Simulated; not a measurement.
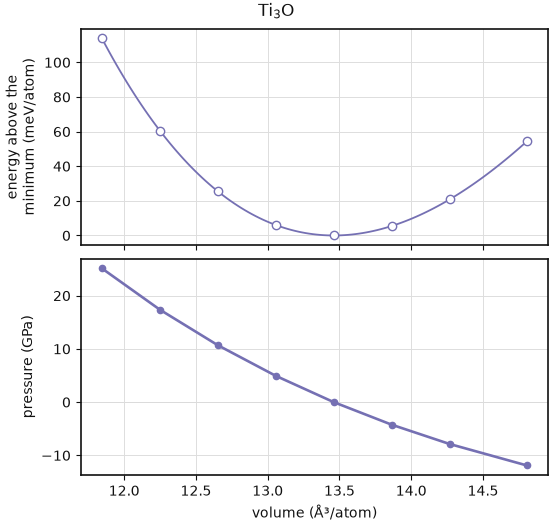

Energy above the minimum and pressure against volume for Ti₃O, space group P6_3/mcm (No. 193).

A third-order Birch–Murnaghan fit gives V0 = 13.46 Å³/atom, B0 = 152 GPa and B′ = 4.0. The energy above the minimum is 113.8 meV/atom at volume 11.845 Å³/atom and 54.4 meV/atom at 14.806 Å³/atom; the lowest computed point is at volume 13.460 Å³/atom (0.0 meV/atom). The pressure falls from 25.12 GPa at volume 11.845 Å³/atom to −11.90 GPa at 14.806 Å³/atom, and changes sign near 13.46 Å³/atom. The solid is metallic at every point.

Method: third-order Birch-Murnaghan fit to density functional energies at scaled volumes of the given relaxed cell, shape and atoms relaxed at each volume (as far as symmetry leaves them free); energies count from the fitted minimum; plane waves with PAW datasets, Γ-centred k mesh. Level: PBEsol, no spin polarisation.

wave cutoff 420 eV; k mesh 12×12×8; occupations Gaussian; smearing width 0.1 eV.

The given structure:
```yaml
crystal:
  lattice:
    - [5.06549, 0.00000, 0.00000]
    - [-2.53275, 4.38685, 0.00000]
    - [0.00000, 0.00000, 4.84582]
  atoms:
    - { symbol: Ti, position: [0.00000, 0.67081, 0.75000] }
    - { symbol: Ti, position: [0.00000, 0.32919, 0.25000] }
    - { symbol: Ti, position: [0.67081, 0.00000, 0.75000] }
    - { symbol: Ti, position: [0.67081, 0.67081, 0.25000] }
    - { symbol: Ti, position: [0.32919, 0.32919, 0.75000] }
    - { symbol: Ti, position: [0.32919, 0.00000, 0.25000] }
    - { symbol: O, position: [0.00000, 0.00000, 0.50000] }
    - { symbol: O, position: [0.00000, 0.00000, 0.00000] }
```

Note: no spin polarisation, a magnetic state may lie lower.

Wall-clock times with 8 atoms in the input, where recorded: PBEsol fixed-volume relaxation (7 runs), 56 to 81 s each; PBEsol cell relaxation, 2.6 min. They ran on 2 threads of Intel Xeon Platinum 8488C (Sapphire Rapids). Launch command: `dft run input.yaml --threads 2 --pin off --max-ram 5120MiB --backend cpu --events-out ev --progress --plain --runs-dir out`. Each time covers all that its run computed. The hosts were shared, and the program was a development build.
